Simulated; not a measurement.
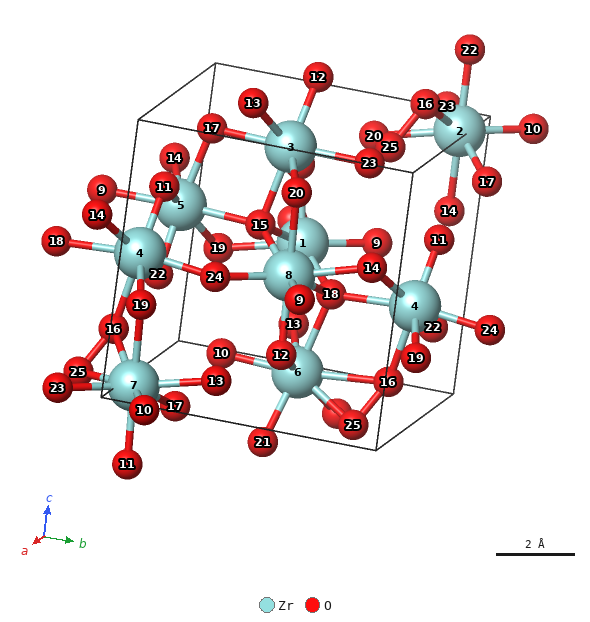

Fig. 1: The structure as given in the input (ball-and-stick view of the cell of the calculation, seen slightly off an axis; bonded neighbours outside the cell are drawn too; atoms are numbered from 1 in the order of the input).

**Single-point calculation of Zr8O17**

The run: single-point calculation of Zr8O17 (defect cell, 25 atoms in the cell). Method and program: DFT, LDA, dispersion d3bjatm, plane waves, PAW, no spin polarisation.

The structure derives from a Materials Project entry. Figures and captions count atoms from 1; the log counts them from 0 in places.

## Input file
```yaml
crystal:
  lattice:
    - [-4.2974406737, 0.0, -5.2917550988]
    - [5.1895663875, 5.242080104, -0.0119864078]
    - [5.1895663875, -5.242080104, -0.0119864078]
  atoms:
    - { symbol: Zr, position: [0.2088333458, 0.4461220496, 0.479238946] }
    - { symbol: Zr, position: [0.1953286379, 0.9455139527, 0.977123788] }
    - { symbol: Zr, position: [0.7042977287, 0.4805475166, 0.9344202036] }
    - { symbol: Zr, position: [0.7214543492, 1.0011281098, 0.4629746264] }
    - { symbol: Zr, position: [0.2916191779, 0.0150638831, 0.5517275347] }
    - { symbol: Zr, position: [0.2860544491, 0.5076408123, 0.0422056699] }
    - { symbol: Zr, position: [0.8013921071, 0.0604851084, 0.0143965331] }
    - { symbol: Zr, position: [0.7889481047, 0.5565689626, 0.5027304341] }
    - { symbol: O, position: [0.1533642711, 0.6960246636, 0.5162336755] }
    - { symbol: O, position: [0.1526118737, 0.1963696249, 0.0230431497] }
    - { symbol: O, position: [0.6673055112, 0.0419948926, 0.6992820016] }
    - { symbol: O, position: [0.6510483907, 0.5321768147, 0.1839634194] }
    - { symbol: O, position: [0.979944587, 0.3952946583, 0.1314694901] }
    - { symbol: O, position: [0.9801513606, 0.8943337931, 0.6341273823] }
    - { symbol: O, position: [0.5214857479, 0.36443476, 0.5945000368] }
    - { symbol: O, position: [0.5014266034, 0.8882303958, 0.124429561] }
    - { symbol: O, position: [0.4824536701, 0.1381484933, 0.8893539971] }
    - { symbol: O, position: [0.4811213771, 0.6390479374, 0.3874050011] }
    - { symbol: O, position: [0.0149874046, 0.1014577923, 0.3563407413] }
    - { symbol: O, position: [0.0114479251, 0.5996546847, 0.8548832281] }
    - { symbol: O, position: [0.3189843034, 0.4257965341, 0.7820798303] }
    - { symbol: O, position: [0.3518107037, 0.9828782016, 0.3083418843] }
    - { symbol: O, position: [0.8535183365, 0.8048230046, 0.9677960643] }
    - { symbol: O, position: [0.8430173641, 0.3080309472, 0.4609560978] }
    - { symbol: O, position: [0.4711947692, 0.7762436224, 0.9418035006] }
  host:
    lattice:
      - [5.1895663875, 0.0, -0.0119864078]
      - [0.0, 5.242080104, 0.0]
      - [-0.8921257138, 0.0, 5.3037415067]
    atoms:
      - { symbol: Zr, position: [0.7242321903, 0.9562064286, 0.7899661605] }
      - { symbol: Zr, position: [0.7242321903, 0.5437935714, 0.2899661605] }
      - { symbol: Zr, position: [0.2757678097, 0.4562064286, 0.7100338395] }
      - { symbol: Zr, position: [0.2757678097, 0.0437935714, 0.2100338395] }
      - { symbol: O, position: [0.0649840482, 0.1736495589, 0.850001816] }
      - { symbol: O, position: [0.0649840482, 0.3263504411, 0.350001816] }
      - { symbol: O, position: [0.5490158773, 0.256754015, 0.0244693241] }
      - { symbol: O, position: [0.4509841227, 0.756754015, 0.4755306759] }
      - { symbol: O, position: [0.5490158773, 0.243245985, 0.5244693241] }
      - { symbol: O, position: [0.4509841227, 0.743245985, 0.9755306759] }
      - { symbol: O, position: [0.9350159518, 0.6736495589, 0.649998184] }
      - { symbol: O, position: [0.9350159518, 0.8263504411, 0.149998184] }
basis:
  ecutwfc: 420
  xc_grid: 2
kpoints:
  mp_grid: { grid: [2, 2, 2], shift: [0.5, 0.5, 0.5] }
hamiltonian:
  xc: lda
  dispersion: d3bjatm
scf:
  occupations: { method: gaussian, width: 0.02 }
output:
  forces: true
  eigenvalues: true
```

Machine: 8 threads of Arm Neoverse V1, 24 GiB of memory available, shared host.

Launched with:
```bash
dft run input.yaml --threads 8 --pin off --max-ram 16384MiB --backend cpu --events-out ev --progress --plain --runs-dir out
```

## What the program printed
```
Warning: the engine holds no damping parameters fitted to this dispersion correction and functional, so the run takes those fitted to pbe (hamiltonian.dispersion, under Limitations)
Engine: dft, aarch64-unknown-linux-gnu
Pseudopotentials: kind: paw
Pseudopotential: Zr, paw, valence charge 12, recommended cutoff 420 eV (normal), Zr.paw
Pseudopotential: O, paw, valence charge 6, recommended cutoff 420 eV (normal), O.paw
Functional definition: SPW92
  exchange = slater_x
  correlation = pw_c
Crystal: 25 atoms, lattice volume = 288.455 Å³
Basis set: ecut = 420 eV, 5661 PW (Γ), exchange–correlation on 96×100×100 points (8 copies of the dense FFT grid, shifted against one another)
Bands: 124, of which v1, the nominal top of the filled ones, is band 99 counted from 1 (98 counted from 0)
Symmetry: 1 space group operations
Space group: P1 (ITA 1), of the structure as read, at distance tolerance 6.6e-5 Å
k-points: 4 of 8 (time reversal used)
Non-local potential: Zr, projectors of the file, l = 0: 3, l = 1: 2, l = 2: 2, l = 3: 2
Non-local potential: O, projectors of the file, l = 0: 2, l = 1: 2, l = 2: 1
PAW form: soft (Blöchl's): semilocal exchange-correlation on the pseudo side does not see the compensation charge
PAW frozen core: Zr, regenerated for the run's functional, and the local potential with it (the file was generated under x = pbe(κ = 0.804, μ = 0.2195149727645171), c = pbe(β = 0.06672455060314922))
PAW frozen core: O, regenerated for the run's functional, and the local potential with it (the file was generated under x = pbe(κ = 0.804, μ = 0.2195149727645171), c = pbe(β = 0.06672455060314922))
PAW one-centre angular grid: Zr, 590 points (default); XC on 64 Gauss nodes
PAW one-centre angular grid: O, 110 points (default); XC on 64 Gauss nodes
Initial density: superposition of atomic densities (neutral atoms: chi_scale 0, normalization atom), corrected by the library's trained network
Initial wavefunctions: pseudopotential atomic-orbital guess
Functional: x = slater, c = lda
SCF iter   1: F=—  HF=-42105.349765 eV  |F-HF|=—  |Δ(HF+E_count)|=         —  Δρ=1.95e-2  dr2=9.77e-1  ethr=1.77e-3  ⟨swp⟩=5.0  Hψ=1816  notcnv=0  defer=37
preconditioner: auto → Resta (q_TF=auto, 2.562 Å⁻¹)  ε∞=4.3  [insulator: Δε(μ)=3.464 eV  Ē_g=16.351 eV  σ=0.020 eV  W_gap=1.00  n_scr=76 (ndim 8)  ℏωp=29.5 eV  f_vac=0.026  D(μ)=0.00/eV (n_scr^D=0)  ε∞_Penn≈4.3]
SCF iter   2: F=—  HF=-42105.131974 eV  |F-HF|=—  |Δ(HF+E_count)|=   2.18e-1  Δρ=6.47e-3  dr2=5.87e-2  ethr=4.93e-4  ⟨swp⟩=2.0  Hψ=798  notcnv=0  defer=74
SCF iter   3: F=—  HF=-42105.118907 eV  |F-HF|=—  |Δ(HF+E_count)|=   1.31e-2  Δρ=2.75e-3  dr2=1.16e-2  ethr=2.96e-5  ⟨swp⟩=2.0  Hψ=636  notcnv=0  defer=34
automatic band count: iteration 3 solves 114 bands in place of 124: the levels show a gap, and the empty bands left out lie too high to hold charge; the band table lists the bands solved (type scf.n_extra_bands for more)
SCF iter   4: F=—  HF=-42105.116626 eV  |F-HF|=—  |Δ(HF+E_count)|=   2.28e-3  Δρ=1.04e-3  dr2=2.63e-3  ethr=5.85e-6  ⟨swp⟩=2.0  Hψ=704  notcnv=0  defer=34
SCF iter   5: F=—  HF=-42105.116057 eV  |F-HF|=—  |Δ(HF+E_count)|=   5.69e-4  Δρ=2.04e-4  dr2=1.16e-4  ethr=1.33e-6  ⟨swp⟩=2.0  Hψ=696  notcnv=0  defer=34
SCF iter   6: F=—  HF=-42105.116067 eV  |F-HF|=—  |Δ(HF+E_count)|=   1.04e-5  Δρ=1.49e-4  dr2=5.70e-5  ethr=5.85e-8  ⟨swp⟩=2.0  Hψ=690  notcnv=0  defer=34
SCF iter   7: F=—  HF=-42105.116025 eV  |F-HF|=—  |Δ(HF+E_count)|=   4.18e-5  Δρ=3.25e-5  dr2=2.84e-6  ethr=2.88e-8  ⟨swp⟩=2.0  Hψ=724  notcnv=0  defer=34
SCF iter   8: F=—  HF=-42105.116025 eV  |F-HF|=—  |Δ(HF+E_count)|=   2.41e-7  Δρ=1.62e-5  dr2=6.55e-7  ethr=1.43e-9  ⟨swp⟩=2.0  Hψ=650  notcnv=0  defer=34
SCF iter   9: F=—  HF=-42105.116025 eV  |F-HF|=—  |Δ(HF+E_count)|=   6.05e-8  Δρ=6.99e-6  dr2=1.21e-7  ethr=3.31e-10  ⟨swp⟩=2.0  Hψ=690  notcnv=0  defer=34
SCF iter  10: F=-42105.116025 eV  HF=-42105.116025 eV  |F-HF|=5.82e-10  |Δ(HF+E_count)|=   6.99e-9  Δρ=1.70e-6  dr2=8.08e-9  ethr=5.05e-11  ⟨swp⟩=9.2  Hψ=1562  notcnv=0
SCF 1 converged in 10 iterations: F = -42105.116025 eV  dr2 = 8.08e-9
  greatest PAW one-centre occupation: 0.997 electrons in one spin orbital (limit 2), on the Zr atom at site 1 (counted from 0), in its partial waves of l = 0
```

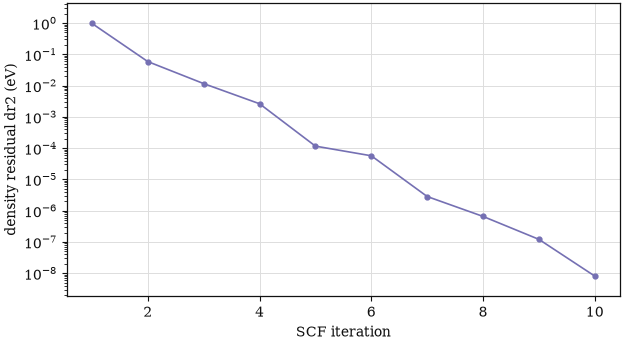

Fig. 2: Convergence of the self-consistent field: density residual dr2 against the SCF iteration. The residual falls at every step.

```
SCF converged after 10 iterations
Free energy (F): -42105.116025 eV
Harris-Foulkes:  -42105.116025 eV  (|F-HF|=5.82e-10)
Internal energy: -42105.116025 eV  (E = F + TS)
E sigma→0 (E₀):  -42105.116025 eV
Fermi energy:    11.942023 eV
--- Per-component energies (eV) ---
  E_band       = -790.504031
  E_kinetic    = 5646.367400
  E_local      = -10480.664456  (includes V_loc(G=0)·N_el)
  E_nonlocal   = 1486.236971
  E_hartree    = 3481.635448
  E_xc         = -2530.023877
  E_vxc        = -3127.496732  (∫ρ·V_xc dr)
  E_paw        = -25283.030142  (= ΣΔE_a)
  E_vpaw       = -1278.262573  (= ΣTr[D̂ρ^β])
  E_aug_tail   = 0.042888  (compensation charges beyond the density's cutoff)
  E_ewald      = -14424.615100
  E_disp       = -5.676029  (pairwise vdW)
  E_core_change = 4.610873  (= ΣΔE_core)
  E_smearing   = -0.000000  (= −TS)
  E_closure    = -0.000000  (closes the sum)
  Σ components = -42105.116025   (vs F -42105.116025, Δ=0.00e0)
--- Forces (eV/Å), atoms counted from 1 ---
  atom   1  Zr     0.01197143    -0.06886807     0.09943077
  atom   2  Zr     0.01777977    -0.06759661     0.04554274
  atom   3  Zr     0.00105074     0.03126755     0.05204754
  atom   4  Zr     0.02354341     0.10172756     0.09411452
  atom   5  Zr    -0.02705563    -0.03976404    -0.07779728
  atom   6  Zr    -0.05950943     0.03411740    -0.10989411
  atom   7  Zr    -0.09829975     0.02752562     0.03660150
  atom   8  Zr    -0.02917297     0.04045411    -0.06412515
  atom   9  O      0.04257072    -0.05900397     0.07407902
  atom  10  O      0.00746877    -0.00320873     0.13373865
  atom  11  O     -0.00777700     0.01001027     0.09322878
  atom  12  O      0.01135820     0.02457092     0.12739348
  atom  13  O     -0.14545720    -0.01320814     0.00768708
  atom  14  O     -0.09430037    -0.00821081    -0.00604605
  atom  15  O      0.13463812    -0.01279314    -0.00207208
  atom  16  O     -0.35356388     0.15602260     0.15085919
  atom  17  O     -0.13543277     0.02047864    -0.00232598
  atom  18  O     -0.12840997    -0.03390676    -0.00124913
  atom  19  O      0.12279738     0.02453325    -0.01209833
  atom  20  O      0.12041660     0.00258122    -0.00735393
  atom  21  O      0.07851490     0.10167341    -0.17520706
  atom  22  O     -0.03590636    -0.04539259    -0.11272528
  atom  23  O     -0.01109317     0.04239325    -0.09534607
  atom  24  O      0.00072523    -0.01614133    -0.11513008
  atom  25  O      0.55312394    -0.24925641    -0.13336277
  max |Σ_I F_I| component: 1.93e-5 eV/Å
--- Band table (eV) ---
  k-point 0: bands = ["-37.3554", "-37.3331", "-37.2989", "-37.2323", "-37.2236", "-37.2134", "-37.1985", "-37.1906", "-16.1289", "-15.9404", "-15.8553", "-15.7963", "-15.7654", "-15.7353", "-15.7133", "-15.6810", "-15.6543", "-15.6121", "-15.5879", "-15.5815", "-15.5584", "-15.4708", "-15.4067", "-15.3935", "-15.3542", "-15.3281", "-15.3025", "-15.2870", "-15.2695", "-15.2502", "-15.2331", "-15.2134", "-11.1383", "-6.3910", "-6.3001", "-6.2131", "-6.0398", "-5.9274", "-5.8327", "-5.7829", "-5.6778", "-5.6311", "-5.5177", "-5.4680", "-5.3872", "-5.2846", "-5.2615", "-5.2246", "-4.4833", "3.3925", "4.0548", "4.2849", "5.5235", "5.5699", "5.7484", "5.8692", "5.9542", "6.0502", "6.1969", "6.2306", "6.2877", "6.3263", "6.4835", "6.5331", "6.6595", "6.8327", "6.9013", "7.0246", "7.0586", "7.1292", "7.2808", "7.4081", "7.4713", "7.6663", "7.7984", "7.9049", "7.9819", "8.1097", "8.1562", "8.2670", "8.3525", "8.3835", "8.4714", "8.5887", "8.7458", "8.8011", "8.8801", "8.9488", "9.0498", "9.1023", "9.1771", "9.2558", "9.3503", "9.4099", "9.4780", "9.5762", "9.7242", "9.7882", "10.0484", "13.7714", "13.9228", "14.1577", "14.3203", "14.4445", "14.5924", "14.6948", "14.7723", "14.9791", "15.1690", "15.2291", "15.3413", "15.4092", "15.4881", "15.5547"]
  k-point 1: bands = ["-37.3560", "-37.3333", "-37.2991", "-37.2305", "-37.2236", "-37.2146", "-37.1975", "-37.1912", "-16.1547", "-15.9414", "-15.9023", "-15.8399", "-15.8093", "-15.7763", "-15.7409", "-15.6958", "-15.6512", "-15.6181", "-15.5586", "-15.4934", "-15.4683", "-15.4363", "-15.3964", "-15.3750", "-15.3423", "-15.3309", "-15.3091", "-15.2867", "-15.2758", "-15.2466", "-15.2384", "-15.2009", "-11.1435", "-6.6597", "-6.4653", "-6.1662", "-6.0176", "-5.9991", "-5.8275", "-5.7784", "-5.7045", "-5.5618", "-5.4744", "-5.4138", "-5.3033", "-5.2593", "-5.1830", "-5.1058", "-4.4820", "3.3799", "4.0717", "4.2898", "5.4884", "5.5940", "5.6774", "5.7076", "5.7981", "5.9334", "6.1010", "6.1440", "6.2225", "6.3448", "6.4203", "6.5953", "6.6982", "6.7926", "6.9506", "7.0493", "7.2792", "7.3498", "7.4569", "7.5338", "7.6696", "7.7179", "7.7742", "7.9258", "8.0261", "8.0731", "8.1633", "8.2810", "8.3804", "8.4798", "8.5491", "8.6031", "8.6945", "8.7215", "8.7881", "8.8230", "8.9524", "9.0339", "9.0972", "9.2253", "9.2978", "9.4435", "9.5572", "9.6361", "9.7323", "9.8979", "10.0110", "13.8300", "13.9552", "14.1926", "14.3235", "14.4221", "14.5251", "14.6589", "14.8621", "14.9250", "14.9655", "15.0528", "15.2327", "15.3470", "15.5046", "15.6085"]
  k-point 2: bands = ["-37.3562", "-37.3338", "-37.2976", "-37.2368", "-37.2182", "-37.2112", "-37.2014", "-37.1906", "-16.2812", "-15.9122", "-15.8720", "-15.8363", "-15.7980", "-15.7640", "-15.7423", "-15.6542", "-15.6215", "-15.5919", "-15.5429", "-15.5048", "-15.4912", "-15.4444", "-15.3986", "-15.3762", "-15.3608", "-15.3114", "-15.2971", "-15.2886", "-15.2729", "-15.2646", "-15.2231", "-15.2088", "-11.2163", "-6.6294", "-6.3157", "-6.1056", "-6.0576", "-5.9832", "-5.9090", "-5.8746", "-5.6616", "-5.6172", "-5.4761", "-5.4082", "-5.3520", "-5.2297", "-5.1482", "-5.1017", "-4.4766", "3.4044", "4.0457", "4.2004", "5.5661", "5.6653", "5.7061", "5.8070", "5.8464", "6.0147", "6.0850", "6.1468", "6.2508", "6.3380", "6.4476", "6.5867", "6.7148", "6.8057", "6.8771", "6.9533", "7.0080", "7.2475", "7.3777", "7.5325", "7.6268", "7.6839", "7.7998", "7.8993", "8.0857", "8.1347", "8.1945", "8.2868", "8.3673", "8.4280", "8.5096", "8.5824", "8.6424", "8.7158", "8.7599", "8.8740", "8.9420", "9.0977", "9.1796", "9.2719", "9.3116", "9.4618", "9.4852", "9.6572", "9.7768", "9.8430", "10.1118", "13.8473", "13.9714", "14.2482", "14.3107", "14.4448", "14.5481", "14.6478", "14.7991", "14.9301", "15.0669", "15.1096", "15.2144", "15.3462", "15.4606", "15.6298"]
  k-point 3: bands = ["-37.3568", "-37.3340", "-37.2977", "-37.2355", "-37.2187", "-37.2112", "-37.2008", "-37.1910", "-16.2915", "-15.9520", "-15.8955", "-15.8572", "-15.8330", "-15.8084", "-15.7757", "-15.6810", "-15.5899", "-15.5451", "-15.5195", "-15.4568", "-15.4425", "-15.4250", "-15.3840", "-15.3619", "-15.3422", "-15.3101", "-15.3027", "-15.2849", "-15.2783", "-15.2569", "-15.2301", "-15.2035", "-11.2217", "-6.7991", "-6.4079", "-6.2563", "-6.0844", "-5.9677", "-5.9326", "-5.8723", "-5.7173", "-5.4822", "-5.3366", "-5.3217", "-5.2673", "-5.2185", "-5.1190", "-5.0908", "-4.4510", "3.3941", "4.0297", "4.1641", "5.4533", "5.4892", "5.6546", "5.8632", "5.8700", "5.9985", "6.0570", "6.2039", "6.2477", "6.3789", "6.4768", "6.6504", "6.7435", "6.8291", "6.8959", "7.0374", "7.1699", "7.2958", "7.3494", "7.4593", "7.5150", "7.7170", "7.7471", "7.8550", "7.9591", "8.0337", "8.1030", "8.1648", "8.3397", "8.5024", "8.5589", "8.6614", "8.7216", "8.7945", "8.9123", "8.9676", "9.0064", "9.1560", "9.2276", "9.2491", "9.3602", "9.4470", "9.4892", "9.5636", "9.7658", "9.9635", "10.1127", "13.8156", "13.9565", "14.0606", "14.1779", "14.4610", "14.6038", "14.7268", "14.7770", "14.8255", "15.0134", "15.1915", "15.2354", "15.3282", "15.4687", "15.5398"]
```

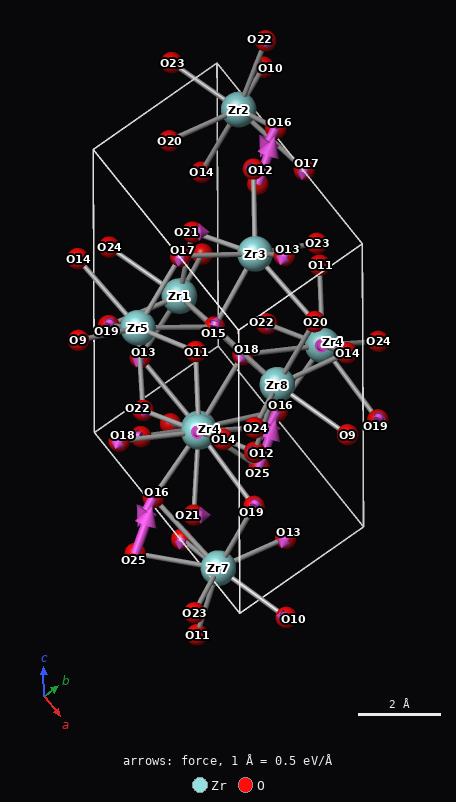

Fig. 3: Forces on the atoms as pink arrows (ball-and-stick view of the cell of the calculation, seen slightly off an axis; bonded neighbours outside the cell are drawn too; atoms are numbered from 1 in the order of the input). The largest act on O25 (0.62 eV/Å); O16 (0.41 eV/Å); O21 (0.22 eV/Å). The geometry is not a stationary point of this energy.

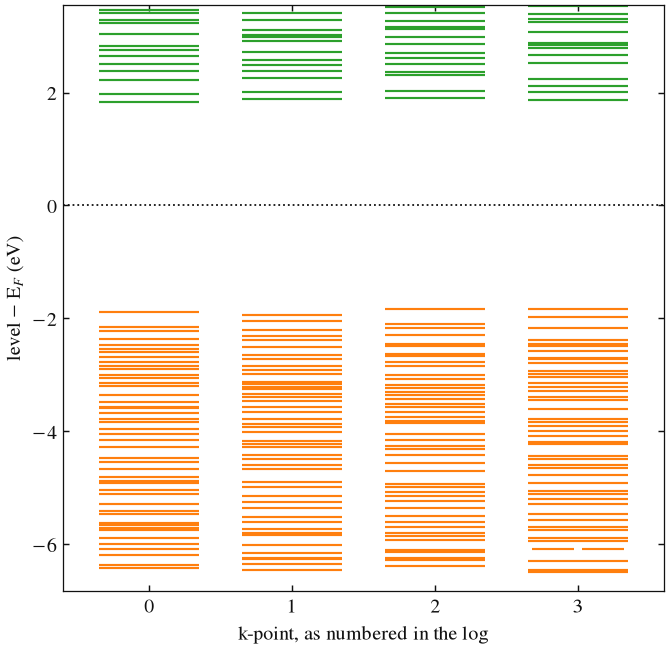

Fig. 4: Kohn–Sham levels near the Fermi level (dotted) at the few k-points that the log prints; levels within 0.02 eV of each other stand side by side. Among these points the highest filled and lowest empty levels are 3.66 eV apart, which is the gap on the mesh.

## Key numbers

```tsv
quantity	value
outcome	converged
electrons treated	198
free energy	−42105.1160 eV
Fermi energy	11.942 eV
gap on the k-point mesh	3.66 eV
largest force (length of the vector)	0.621 eV/Å
wall time	3.8 s (CPU time 28 s)
peak memory	0.9 GiB
```

## Remarks

Settings chosen away from the usual ones: hamiltonian.dispersion set to d3bjatm; hamiltonian.xc set to lda (from pbe). Notes on the run: the dispersion correction has no parameters fitted for this combination and takes those fitted for PBE.
